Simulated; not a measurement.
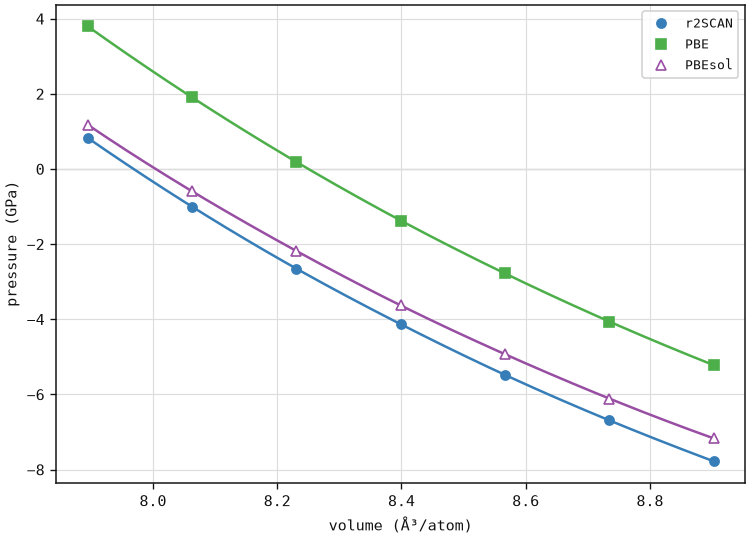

Caption: Pressure against volume, with one curve for each functional, for Li₂O (space group Fm-3m).

Settings that differ: r2SCAN: density cutoff 2000 eV, wave cutoff 500 eV; PBE: density cutoff 1680 eV, wave cutoff 420 eV; PBEsol: density cutoff 1680 eV, wave cutoff 420 eV.

The fitted equilibrium volumes, smallest first, are r2SCAN 7.969, PBEsol 8.005, PBE 8.250 Å³/atom. The fitted bulk moduli, smallest first, are PBE 79.4, PBEsol 82.7, r2SCAN 87.1 GPa. For r2SCAN, the pressure falls from 0.83 GPa at volume 7.8949 Å³/atom to −7.78 GPa at 8.9027 Å³/atom, and changes sign near 7.97 Å³/atom. For PBE, the pressure falls from 3.80 GPa at volume 7.8949 Å³/atom to −5.22 GPa at 8.9027 Å³/atom, and changes sign near 8.25 Å³/atom. For PBEsol, the pressure falls from 1.18 GPa at volume 7.8949 Å³/atom to −7.17 GPa at 8.9027 Å³/atom, and changes sign near 8.01 Å³/atom.

Calculation: plane-wave DFT, no spin polarisation; energies at scaled volumes of the given cell, shape and fractions fixed, counted from the fit's minimum, third-order Birch-Murnaghan fit. All runs: no spin polarisation.

```tsv
setting	value
k mesh	10×10×10
occupations	Fermi–Dirac
smearing width	0.05 eV
potentials	built-in PAW
```

Timing: 24 timed runs behind this (inputs of 3 atoms) took 0.61 to 10 s of wall time each (median 0.88 s), on one thread of Intel Xeon at 2.3 GHz. For example: PBEsol single point (7 runs), 0.64 to 0.88 s each; r2SCAN equation of state, 10 s. The times give a sense of scale, and aren't a controlled comparison. The hosts were shared, and the program was a development build.
